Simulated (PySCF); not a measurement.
**A series of single points on AlAs**

System: AlAs (F-43m, 2 atoms in the cell).
Method: Kohn-Sham DFT of a periodic cell in Gaussian orbitals, PBE, DZVP-MOLOPT-SR/GTH-PBE, no spin polarisation (PySCF 2.14.0).

The 7 runs differ only in the geometry, by an even scaling of the cell at fixed fractional positions. The structure derives from an entry of the Crystallography Open Database.

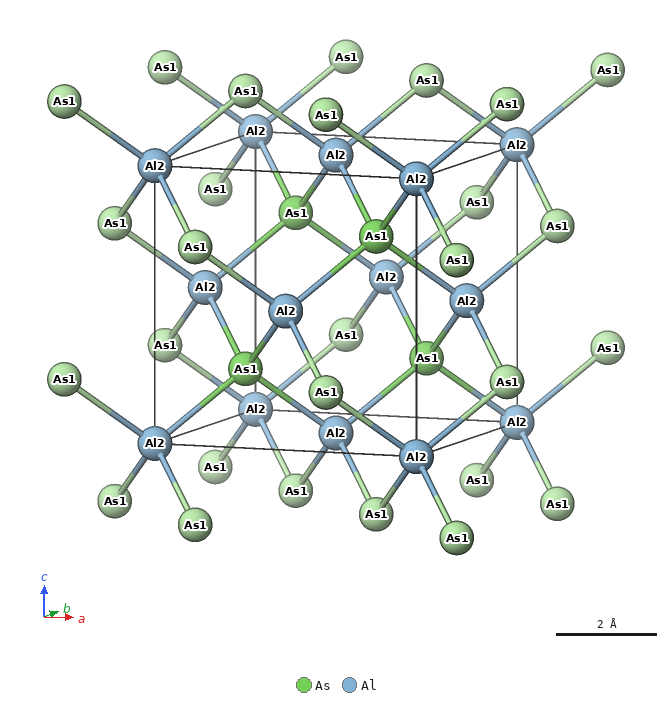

Figure 1. The structure of run 4 (ball-and-stick view of the cell 4 times as large as that of the calculation, set on its symmetry axes, seen slightly off an axis; neighbours outside the cell are drawn fainter; atoms are numbered from 1 in the order of the input).

### Input of run 4
```python
import json
import numpy as np
from pyscf.pbc import gto, scf, dft, df

cell = gto.Cell()
cell.a = '''
  0.0000000000    2.8304000000    2.8304000000
  2.8304000000    0.0000000000    2.8304000000
  2.8304000000    2.8304000000    0.0000000000'''
cell.atom = '''
As   4.2456000000    4.2456000000    4.2456000000
Al   0.0000000000    0.0000000000    0.0000000000'''
cell.unit = 'A'
cell.basis = {'Al': 'DZVP-MOLOPT-SR-GTH-q3', 'As': 'DZVP-MOLOPT-SR-GTH-q5'}
cell.pseudo = {'Al': 'GTH-PBE-q3', 'As': 'GTH-PBE-q5'}
cell.ke_cutoff = 50  # hartree
cell.exp_to_discard = 0.02
cell.precision = 1e-08
cell.space_group_symmetry = True
cell.symmorphic = False
cell.max_memory = 2940  # MB
cell.verbose = 4
cell.build()

res = {}
kpts = cell.make_kpts([8, 8, 8], space_group_symmetry=True, time_reversal_symmetry=True)
cell.space_group_symmetry = False  # the mesh holds the operations; no search on the supercells of the integral code
mf = dft.KRKS(cell, kpts, xc='pbe')
mf = mf.multigrid_numint()
mf = mf.smearing(sigma=0.00183747, method='fermi')  # hartree
mf.conv_tol = 1e-07
mf.max_cycle = 60

mf.kernel()
res.update(converged=bool(mf.converged), e_tot=mf.e_tot, nelec=cell.nelectron, nao=cell.nao, mesh=list(map(int, cell.mesh)), a=cell.lattice_vectors().tolist(), coords=cell.atom_coords().tolist(),
           mo_energy=[np.real(x).tolist() for x in mf.mo_energy], mo_occ=[np.real(x).tolist() for x in mf.mo_occ])
res.update(e_free=mf.e_free, e_zero=mf.e_zero)
res.update(kpts=kpts.kpts_scaled_ibz.tolist(), weights=kpts.weights_ibz.tolist())
res['parts'] = {k: float(np.real(v)) for k, v in mf.scf_summary.items() if np.isscalar(v)}
json.dump(res, open('results.json', 'w'))
if not mf.converged:
    raise SystemExit('SCF not converged')

print('levels (eV)')
for i, kp in enumerate(res['kpts'][:40]):
    print('k %7.4f %7.4f %7.4f  ' % tuple(kp), ' '.join('%.3f' % (x * 27.211386) for x in res['mo_energy'][i][:9]))

mf = mf.to_khf()  # unfold to the whole mesh
kpts = mf.kpts
# Mulliken populations
dm, s = np.asarray(mf.make_rdm1()), np.asarray(mf.get_ovlp())
sites = cell.aoslice_by_atom()[:, 2:]
tot = np.einsum('kij,kji->i', dm, s).real / len(kpts)
res['mulliken'] = [cell.atom_charge(i) - tot[a0:a1].sum() for i, (a0, a1) in enumerate(sites)]
print('Mulliken charges', np.round(res['mulliken'], 5))

# density of states, Gaussians of 0.15 eV
e = np.asarray(mf.mo_energy).real.reshape(1, -1) * 27.211386
ef = mf.get_fermi()
ef = np.max(ef) * 27.211386
x = np.arange(-15, 10.01, 0.1) + round(ef, 1)
dos = np.exp(-((x[:, None, None] - e) / 0.15) ** 2 / 2).sum(-1).T / (0.15 * np.sqrt(2 * np.pi) * len(kpts)) * 2
res.update(dos_e=x.tolist(), dos=dos.tolist())
for a, b in zip(x[::5], dos.T[::5]):
    print('%8.2f' % a, ' '.join('%9.4f' % y for y in b))

# density on a uniform mesh
grids = dft.gen_grid.UniformGrids(cell)
grids.mesh = [23, 23, 23]
grids.build()
ni = dft.numint.KNumInt()
rho = [ni.get_rho(cell, x, grids, kpts) for x in [dm]]
np.save('rho.npy', np.reshape(rho, (-1, *grids.mesh)))
res['done'] = True
json.dump(res, open('results.json', 'w'))
```

Command:
```bash
OMP_NUM_THREADS=2 python -u run.py > log
```

Run 2 has the same physical settings and fractional positions; its lattice vectors (Å) are:
```
   0.000000    2.792147    2.792147
   2.792147    0.000000    2.792147
   2.792147    2.792147    0.000000
```

### Results, with one run withheld

```csv
run,volume per atom (Å³),"free energy per atom, from the lowest run given (meV)",gap on the mesh (eV)
1,21.314,59.27,1.48
2,21.768,?,?
3,22.221,21.03,1.57
4,22.675,9.65,1.61
5,23.128,2.79,1.65
6,23.582,0.00,1.69
7,24.035,0.90,1.67
```

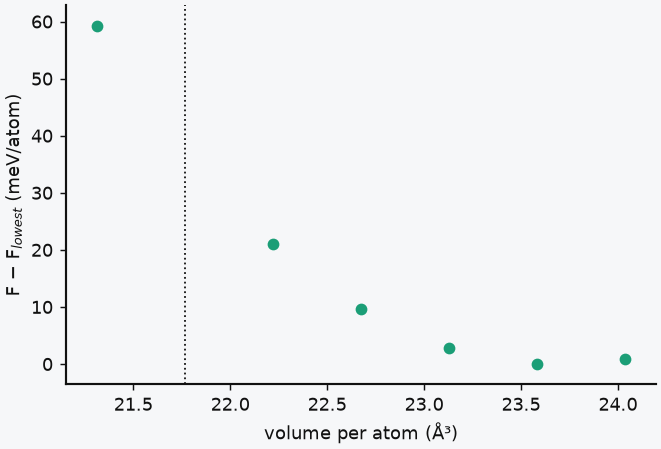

Figure 2. Free energy per atom of the runs given; the dotted line marks run 2.

What should run 2 give?

A cubic polynomial in V^(−2/3) (the Birch–Murnaghan form), fitted to the 6 runs given, misses them by under 0.01 meV per atom. With x = V^(−2/3) − 0.12438 Å⁻², it reads F = 7.3807 + 4756.6 x + 7.5747e+05 x² + 6.1724e+05 x³ (meV per atom). At run 2 it gives 37.37 meV per atom, and the run itself gives 37.40. The fit has its minimum at 23.692 Å³ per atom, where V d²F/dV² gives 66.4 GPa: the bulk modulus at this level, since symmetry fixes the shape and the positions. The gap on the mesh lies between 1.48 eV (run 1) and 1.69 eV (run 6); run 2 has 1.53 eV. These are gaps of this functional on this mesh, which can miss the band edges; they aren't the measured gap.

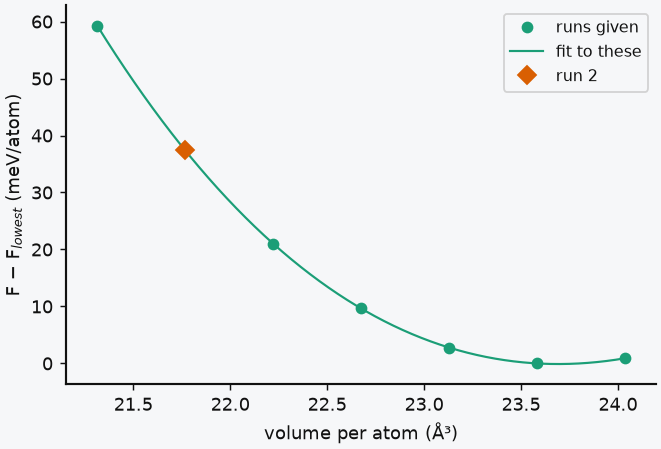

Figure 3. The fit and the withheld run.

### Output, shortened to warnings, some set-up lines, iterations and results (run 2)
```
k-points in IBZ                         weights
[...]
cycle= 1 E= -8.41216869079824  delta_E= -0.0399  |g|= 0.421  |ddm|= 12.6
cycle= 2 E= -8.41342642872074  delta_E= -0.00126  |g|= 0.354  |ddm|= 2.47
cycle= 3 E= -8.4166521367602  delta_E= -0.00323  |g|= 0.00365  |ddm|= 1.13
cycle= 4 E= -8.41665266048039  delta_E= -5.24e-07  |g|= 0.000425  |ddm|= 0.0195
cycle= 5 E= -8.41665266476122  delta_E= -4.28e-09  |g|= 7.7e-06  |ddm|= 0.00199
    sigma = 0.00183747  Optimized mu = 0.223578725127  entropy = 1.02588345038e-07
nelec by numeric integration = 8.000000000002748
    Total E(T) = -8.41665266476173  Free energy = -8.41665266495024  E0 = -8.41665266485599
Extra cycle  E= -8.41665266476173  delta_E= -5.15e-13  |g|= 6.34e-06  |ddm|= 4.1e-05
converged SCF energy = -8.41665266476173
levels (eV)
k  0.0000  0.0000  0.0000   -6.787 5.312 5.312 5.312 7.782 9.725 9.725 9.725 14.679
k  0.5000  0.5000  0.0000   -4.691 -0.273 3.055 3.055 6.842 7.635 16.232 16.232 17.789
k  0.5000  0.5000  0.5000   -5.284 -0.444 4.462 4.462 7.652 10.116 10.116 14.633 17.685
k  0.6250  0.6250  0.0000   -5.160 0.461 3.279 3.279 7.146 8.235 14.583 14.583 16.009
k  0.6250  0.6250  0.6250   -5.600 0.226 4.556 4.556 7.797 10.253 10.253 14.091 15.923
k  0.7500  0.3750  0.3750   -4.727 0.003 1.733 3.441 7.581 10.492 13.881 14.171 14.553
k  0.7500  0.5000  0.2500   -4.658 0.100 1.976 2.352 9.730 11.286 11.442 11.597 16.419
k  0.7500  0.7500  0.0000   -5.975 2.062 3.913 3.913 7.978 9.684 12.423 12.423 13.680
k  0.7500  0.7500  0.2500   -5.041 0.127 2.467 3.635 7.950 10.761 12.059 12.545 16.438
k  0.7500  0.7500  0.3750   -4.971 0.041 2.030 3.913 8.246 11.518 12.090 13.241 14.564
k  0.7500  0.7500  0.5000   -5.375 0.653 2.312 4.383 8.849 11.398 11.435 12.099 13.812
k  0.7500  0.7500  0.7500   -6.184 1.845 4.816 4.816 8.177 10.378 10.378 12.254 14.592
k  0.8750  0.5000  0.3750   -4.676 -0.113 2.497 2.658 7.884 8.816 13.909 14.694 16.417
k  0.8750  0.5000  0.5000   -4.810 -0.025 2.567 3.209 7.239 8.534 14.602 14.798 16.858
k  0.8750  0.6250  0.2500   -4.882 0.200 1.803 3.342 9.094 10.845 11.714 13.586 14.324
k  0.8750  0.6250  0.3750   -4.776 0.073 1.957 3.009 8.622 10.647 11.725 13.959 14.879
k  0.8750  0.6250  0.5000   -5.075 0.382 2.645 3.183 8.211 9.245 12.125 14.504 16.117
k  0.8750  0.6250  0.6250   -5.508 0.994 3.269 3.634 7.925 9.437 12.335 12.902 15.698
k  0.8750  0.7500  0.3750   -5.004 -0.109 2.517 3.704 9.157 9.714 12.299 13.348 14.344
k  0.8750  0.7500  0.5000   -5.281 0.405 2.668 3.898 9.173 9.973 11.487 12.508 15.483
k  0.8750  0.7500  0.6250   -5.810 1.475 3.271 4.300 9.043 9.971 11.028 12.114 14.303
k  0.8750  0.8750  0.0000   -6.576 3.951 4.790 4.790 9.094 9.195 10.582 10.582 13.760
k  0.8750  0.8750  0.1250   -6.224 2.386 4.390 4.438 8.858 9.750 11.221 11.459 13.795
k  0.8750  0.8750  0.2500   -5.671 0.738 3.950 4.163 8.588 10.061 11.174 12.082 15.579
k  0.8750  0.8750  0.3750   -5.220 -0.248 3.557 4.177 8.428 9.948 10.806 13.735 16.222
k  0.8750  0.8750  0.5000   -5.331 -0.023 3.407 4.421 8.540 10.119 10.620 13.898 15.372
k  0.8750  0.8750  0.6250   -5.869 1.245 3.579 4.808 8.875 10.456 10.524 12.300 13.898
[...]
```

Run times: 7 timed runs behind this (inputs of 2 atoms) needed 2.6 to 3.8 min of wall time each (median 2.9 min), on 2 threads of Intel Xeon at 2.5 GHz (Skylake/Cascade Lake). The hosts were shared, so the times are rough.
